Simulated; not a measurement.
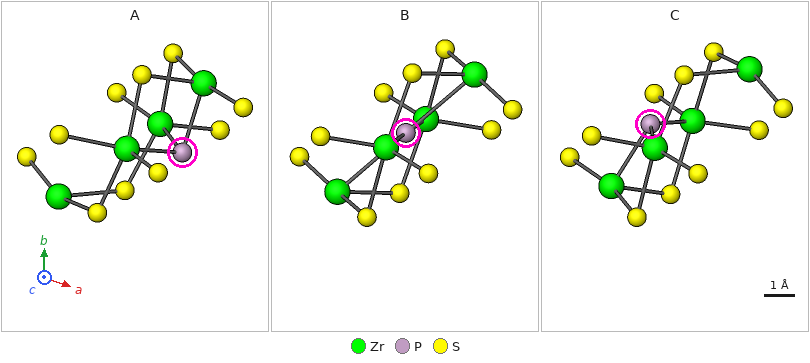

3 geometries from a converged minimum-energy path of a defect cell of composition Zr8PS14 (23 atoms in the cell), shuffled. A ball-and-stick model of the atoms within 4.7 Å of the middle of the path, seen along the c axis. The moving atom is ringed, with any periodic copies. Bonds to atoms that aren't drawn are left out.

Level of theory: DFT PBE, scalar-relativistic, plane waves, PAW. Set-up: plane-wave cutoff 420 eV; k-point mesh 2 × 2 × 2; Gaussian smearing 0.02 eV; 3 movable images; climbing image.

> Which of them lies highest in energy?

B. In order along the path, whose images run from 0 to 4: C (image 1, +0.53 eV), B (image 2, +1.46 eV), A (image 4, 0.00 eV). The P atom travels furthest, 3.42 Å from end to end, roughly along [2 0 1], on a straight line. At the highest image its nearest neighbour (Zr) is 2.38 Å away, against 2.53 Å at the start, and the surrounding atoms stand up to 0.29 Å off the mean of their end positions.

Limits of the set-up: the cell has an odd number of electrons but was run without spin polarisation.

The run took 2.6 min on 4 threads of Intel(R) Xeon(R) 6975P-C (Granite Rapids), on a shared host, peak memory 2.8 GiB.
